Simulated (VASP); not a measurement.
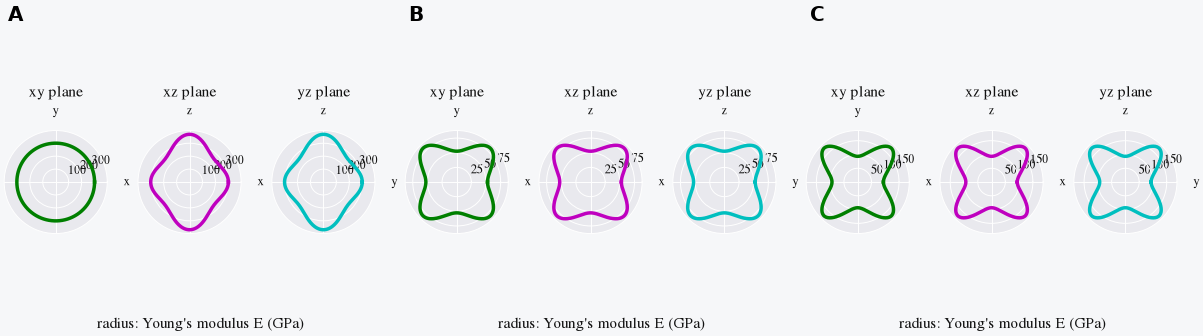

Each panel shows the Young's modulus as a function of direction in the xy, xz and yz planes for one of these solids: Cu, Fm-3m (No. 225), 11.5 Å³/atom; GaN, P6_3mc (No. 186), 11.4 Å³/atom; ZnSe, F-43m (No. 216), 22.7 Å³/atom.

How it was computed, with VASP 6.6.1: plane-wave DFT, no spin polarisation; elastic constants in Voigt order on the axes of the given cell. Level: r2SCAN.

Q: Which panel belongs to which solid?

A: A is GaN (E along x, y, z: 301, 301, 369 GPa); B is ZnSe (E along x, y, z: 52.6, 52.6, 52.6 GPa); C is Cu (E along x, y, z: 93.4, 93.4, 93.4 GPa).

Timing: 3 timed runs behind this took 21 to 95 min of wall time each, on 1 to 4 MPI ranks of various AMD EPYC and Intel Xeon processors. The hosts were shared with other jobs, which can slow a run.
